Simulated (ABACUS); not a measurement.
# Energy of NdN along an even scaling of the cell

System: NdN (2 atoms in the cell).
Method: Kohn-Sham DFT of a periodic cell, PBE, PseudoDojo NC SR 0.4.1 PBE standard, lanthanides 3+ (f in core), spin-polarised (ABACUS 3.10.1).

The 7 runs differ only in the geometry, by an even scaling of the cell at fixed fractional positions. The structure derives from an entry of the Crystallography Open Database.

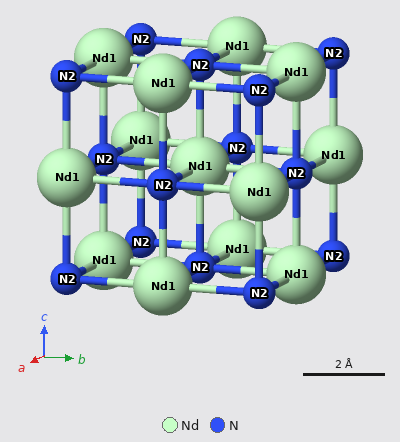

Figure 1. The structure of run 4 (ball-and-stick view of the cell 4 times as large as that of the calculation, set on its symmetry axes, seen slightly off an axis; atoms are numbered from 1 in the order of the input).

## The input of run 4
```
INPUT_PARAMETERS
suffix              NdN
calculation         scf
basis_type          pw
pseudo_dir          ./
symmetry            1
dft_functional      pbe
ecutwfc             84
pseudo_rcut         10
nspin               2
nbands              12
ks_solver           dav
smearing_method     fd
smearing_sigma      0.00367493
scf_thr             1e-08
scf_nmax            100
mixing_type         broyden
mixing_beta         0.4
cal_force           1
cal_stress          1
kpar                4
```

## File STRU of run 4
```
ATOMIC_SPECIES
Nd 144.2420 Nd.upf
N 14.0070 N.upf

LATTICE_CONSTANT
1.8897261246

LATTICE_VECTORS
0.0000000000 2.5660000000 2.5660000000
2.5660000000 0.0000000000 2.5660000000
2.5660000000 2.5660000000 0.0000000000

ATOMIC_POSITIONS
Direct

Nd
0.0
1
0.5000000000 0.5000000000 0.5000000000 1 1 1 mag 0

N
0.0
1
0.0000000000 0.0000000000 0.0000000000 1 1 1 mag 0
```

## File KPT of run 4
```
K_POINTS
0
Gamma
9 9 9 0 0 0
```

Command:
```bash
OMP_NUM_THREADS=1 mpirun -np 4 abacus > log
```

Run 3 differs from it as follows:
```diff
-0.0000000000 2.5660000000 2.5660000000
-2.5660000000 0.0000000000 2.5660000000
-2.5660000000 2.5660000000 0.0000000000
+0.0000000000 2.5487780046 2.5487780046
+2.5487780046 0.0000000000 2.5487780046
+2.5487780046 2.5487780046 0.0000000000
```

## Results, with one run withheld

```csv
run,volume per atom (Å³),"free energy per atom, from the lowest run given (meV)",pressure (GPa)
1,15.882,43.28,12.12
2,16.220,21.78,8.31
3,16.558,?,?
4,16.895,0.86,1.81
5,17.233,0.00,−0.95
6,17.571,4.67,−3.44
7,17.909,14.39,−5.70
```

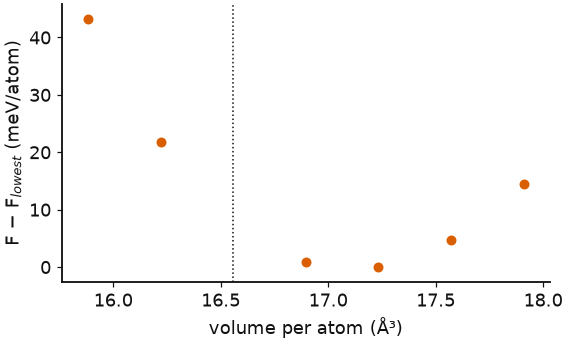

Figure 2. Free energy per atom of the runs given; the dotted line marks run 3.

What should run 3 give?

A cubic polynomial in V^(−2/3) (the Birch–Murnaghan form), fitted to the 6 runs given, misses them by at most 0.01 meV per atom. With x = V^(−2/3) − 0.15169 Å⁻², it reads F = 0.53428 + 1628.4 x + 7.3592e+05 x² + 6.2028e+05 x³ (meV per atom). At run 3 it gives 7.89 meV per atom, and the run itself gives 7.88. The slope of the fit gives a pressure −dF/dV of 4.90 GPa there, and the run prints 4.88 GPa. The fit has its minimum at 17.114 Å³ per atom, where V d²F/dV² gives 138 GPa: the bulk modulus at this level, since symmetry fixes the shape and the positions.

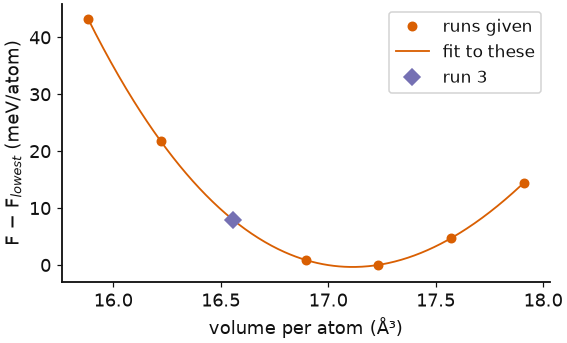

Figure 3. The fit and the withheld run.

## Some lines of the output (run 3)
```
[...]
 E_Fermi        0.9575504406         13.0281421149
 E_Fermi        0.9010538800         12.2594669727
 E_Fermi        0.9205331727         12.5244963474
 E_Fermi        0.9122571204         12.4118948786
 E_Fermi        0.9096126449         12.3759149433
 E_Fermi        0.9104210329         12.3869136260
 E_Fermi        0.9106028292         12.3893870917
 E_Fermi        0.9105653891         12.3888776930
 E_KS(sigma->0) -97.3887858860       -1325.0424093514
 E_Fermi        0.9105844226         12.3891366580
 final etot is -1325.0433013 eV
 EFERMI = 12.389136658 eV
 TOTAL-PRESSURE: 48.848776 KBAR
 !FINAL_ETOT_IS -1325.0433013246902192 eV
```

Notes: Points of doubt noted for this run: f electrons in core.

Cost: 7 timed runs behind this (PBE equation of state; inputs of 2 atoms) took 12 to 20 s of wall time each (median 15 s), on 4 MPI ranks of Intel Xeon 6975P-C (Granite Rapids). The hosts were shared with other jobs.
